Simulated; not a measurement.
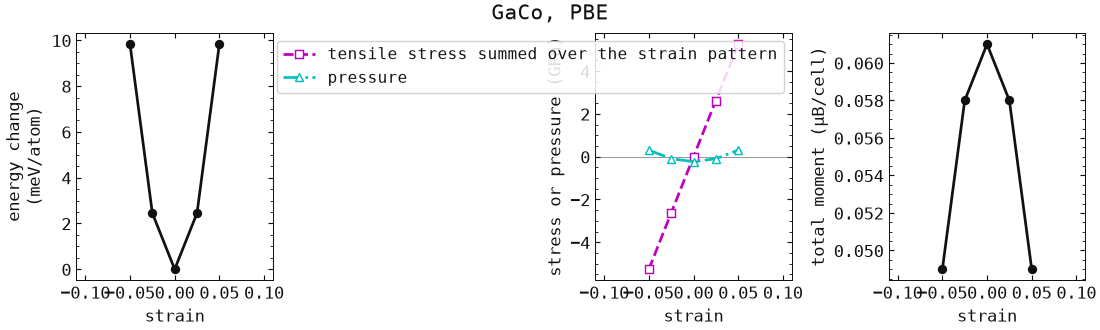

Plotted: energy change, tensile stress summed over the strain pattern, pressure and total moment against strain for GaCo, space group Pm-3m (No. 221).

Structure:
```xyz
2
Lattice="2.8831 0.0000 0.0000 0.0000 2.8831 0.0000 0.0000 0.0000 2.8831" Properties=species:S:1:pos:R:3 pbc="T T T"
Ga    1.4416    1.4416    1.4416
Co    0.0000    0.0000    0.0000
```

How it was computed, with an electronic-structure code: homogeneous strain of a crystal along one Voigt pattern with engineering shear, fractional coordinates fixed, by plane-wave density functional theory with PAW datasets, free energies less that of the undisturbed cell, pressure positive in compression; scalar-relativistic. Level: PBE, collinear spin.

wave cutoff 420 eV; k mesh 16×16×16; occupations Gaussian; smearing width 0.15 eV; k shift (0, 0, 0) (mesh steps); start as given; strain pattern (0, 0, 0, 1, 0, 0) (xx yy zz yz xz xy with engineering shear).

The points at strain −0.075, −0.025, 0.05 and 0.1 follow from computed ones by symmetry.

The points at strain −0.1000, −0.0750, 0.0750, 0.0875 and 0.1000 are left out of the plot. What values does the calculation give there?

| strain | energy change (meV/atom) | tensile stress summed over the strain pattern (GPa) | pressure (GPa) | total moment (μB/cell) |
| --- | --- | --- | --- | --- |
| −0.1000 | 39.47 | −10.5 | 1.958 | 0.000 |
| −0.0750 | 22.16 | −7.9 | 0.992 | 0.030 |
| 0.0750 | 22.16 | 7.9 | 0.992 | 0.030 |
| 0.0875 | 30.19 | 9.2 | 1.437 | 0.005 |
| 0.1000 | 39.47 | 10.5 | 1.958 | 0.000 |

Keep in mind: reference crystal is not relaxed; state may not be the lowest.

Time and hardware: 6 of the runs behind this (PBE single point; inputs of 2 atoms) needed 14 s to 5 min of wall time each (median 41 s), on one thread of virtual AMD Turin (Zen 5). Launch command: `dft run input.yaml --threads 1 --pin off --max-ram 2560MiB --backend cpu --events-out ev --progress --plain --runs-dir out`. The hosts were shared, so the times are rough. The program was a development build.
